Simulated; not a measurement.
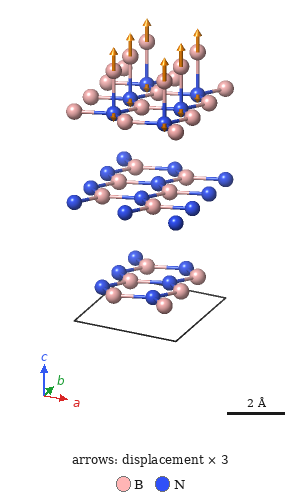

This is a constrained relaxation of a slab of composition B4N3 (cut from the R3m phase). The starting structure is drawn; orange arrows show the displacements, magnified 3 times.

A ball-and-stick model of the 2 × 3 repeat of the cell, outlined in the plane, without the vacuum, seen slightly off an axis.

Case: B put at a top N site. The slab is the (0 0 1) face of BN with B on it. 2 atoms are held fixed.

Computed with DFT PBE+D3(BJ), scalar-relativistic, plane waves, PAW.

Input file:
```yaml
crystal:
  lattice:
    - [2.5061138137, 0.0, 0.0]
    - [-1.2530569069, 2.1703582275, 0.0]
    - [0.0, 0.0, 25.5926876598]
  atoms:
    - { symbol: B, position: [0.6666666667, 0.3333333333, 0.3321261179] }
    - { symbol: "N", position: [0.3333333333, 0.6666666667, 0.3322402185] }
    - { symbol: B, position: [0.3333333333, 0.6666666667, 0.4620997201] }
    - { symbol: "N", position: [0.0, 0.0, 0.4621445588] }
    - { symbol: B, position: [0.0, 0.0, 0.5919331885] }
    - { symbol: "N", position: [0.6666666667, 0.3333333333, 0.5920079078] }
    - { symbol: B, position: [0.6666666667, 0.3333333333, 0.6529628188], spin: 1.0 }
basis:
  ecutwfc: 420
kpoints:
  mp_grid: { grid: [12, 12, 1] }
hamiltonian:
  xc: pbe
  dispersion: d3bj
scf:
  occupations: { method: gaussian, width: 0.05 }
output:
  forces: true
  eigenvalues: true
  populations: true
  write_density: true
  write_potential: true
  elf: true
  volumetric_format: npy
magnetization:
  spin_polarized: true
relax:
  adjacent_minimum: "off"
  f_tol: 0.03
  max_steps: 70
  constraints: [{ sites: [0, 1] }]
efield:
  axis: 3
  dipole_correction: true
  ramp_width: 0.04
```

Launched with:
```bash
dft run input.yaml --threads 1 --pin off --max-ram 2560MiB --backend cpu --events-out ev --progress --plain --runs-dir out
```

Which element moves most?

Answer. Boron: up to 0.29 Å, against 0.10 Å for nitrogen.

What happened in the run?

Answer. After 10 geometry steps the energy has fallen by 0.301 eV per cell of the calculation. The largest force component left free by the constraints goes from 2.6 to 0.021 eV/Å. The atom that moves furthest is B7 (0.29 Å along the normal (+c)). Largest moves by element: B 0.29 Å, N 0.10 Å. The lattice vectors keep their values. Among the contacts that change: N6–B7 1.560 → 1.952 Å. The program noted that the starting moments weren't kept. The run took 4.8 min on 1 thread of Arm Neoverse V1, on a shared host, peak memory 0.42 GiB.

Limits of the set-up: the periodic images lie only 2.5 Å apart, so the values are limited by the cell's size.
